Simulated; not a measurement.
Bi$_{2}$Te$_{2}$Se

```yaml
crystal:
  lattice:
    - [4.26115, 0.00000, 0.00000]
    - [-2.13058, 3.69027, 0.00000]
    - [0.00000, 0.00000, 29.37908]
  atoms:
    - { symbol: Bi, position: [0.33333, 0.66667, 0.27187] }
    - { symbol: Bi, position: [0.00000, 0.00000, 0.60520] }
    - { symbol: Bi, position: [0.66667, 0.33333, 0.93854] }
    - { symbol: Bi, position: [0.33333, 0.66667, 0.06146] }
    - { symbol: Bi, position: [0.00000, 0.00000, 0.39480] }
    - { symbol: Bi, position: [0.66667, 0.33333, 0.72813] }
    - { symbol: Te, position: [0.00000, 0.00000, 0.21202] }
    - { symbol: Te, position: [0.66667, 0.33333, 0.54535] }
    - { symbol: Te, position: [0.33333, 0.66667, 0.87868] }
    - { symbol: Te, position: [0.66667, 0.33333, 0.12132] }
    - { symbol: Te, position: [0.33333, 0.66667, 0.45465] }
    - { symbol: Te, position: [0.00000, 0.00000, 0.78798] }
    - { symbol: Se, position: [0.00000, 0.00000, 0.00000] }
    - { symbol: Se, position: [0.66667, 0.33333, 0.33333] }
    - { symbol: Se, position: [0.33333, 0.66667, 0.66667] }
```

Space group R-3m; a cell that goes back to a database of computed crystals (as listed there, or changed since), not necessarily the ambient phase.

These are results of an electronic-structure code, DFT LDA, scalar-relativistic, plane waves, PAW, not measurements.

Core electrons are frozen (PAW), and the valence fields are smoothed inside the atomic spheres.

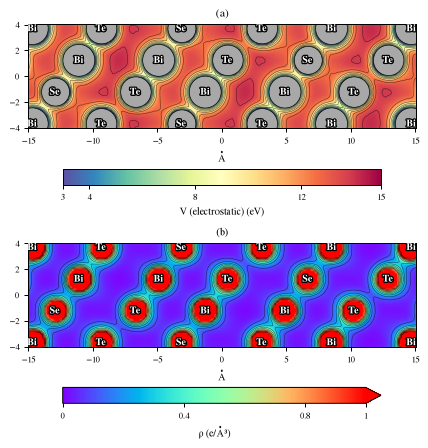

Figure 1. (a) electrostatic potential energy of an electron; (b) valence charge density (pseudo) on the (110) plane of the conventional cell. Grey discs cover the atomic cores in the potential map.

Q: What does the map show?

A: The plane passes through Bi, Te and Se nuclei.
Bi–Te (3.02 Å): ρ at the midpoint is about 0.31 e/Å³.
Bi–Se (3.05 Å): ρ at the midpoint is about 0.23 e/Å³.
Between the atoms the lowest density in this plane is 0.01 e/Å³.
Outside the cores the potential energy rises away from the atoms and is highest about 2.7 Å from the nearest atoms; its zero is arbitrary.

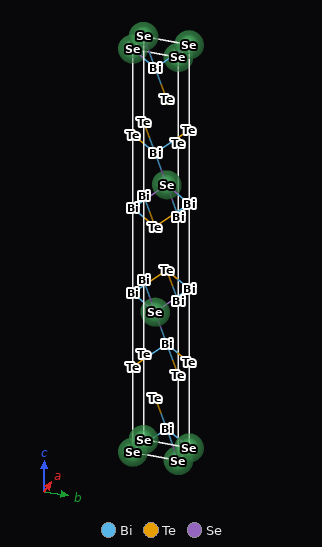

Figure 2. Isosurface of the ELF at 0.75 (green), seen at an oblique angle. Only the valence region is drawn (cores and ρ < 0.01 e/Å³ removed). Sticks mark near contacts.

Q: Identify the bonds, lone pairs and shells in this picture.

A: At this value the surface marks out three regions wrapped around Se (the valence shell of each), counted in one cell of 15 atoms. Regions shared between cells count once. Profiles from the grid: Bi–Te (3.02 Å): the ELF peaks at about 0.65 in the valence shell of Te, 1.3 Å from its nucleus, and drops to about 0.35 between the two atoms. Bi–Se (3.05 Å): the ELF is about 0.30 at the midpoint.

The LDA cell relaxation behind this (5 atoms in its input) needed 55 s (wall time) on 4 threads of Arm Neoverse V1, with a peak memory of 1.2 GiB. Launch command: `dft run input.yaml --threads 4 --pin off --max-ram 10240MiB --backend cpu --events-out ev --progress --plain --runs-dir out`. The host was shared with other jobs. The program was a development build.
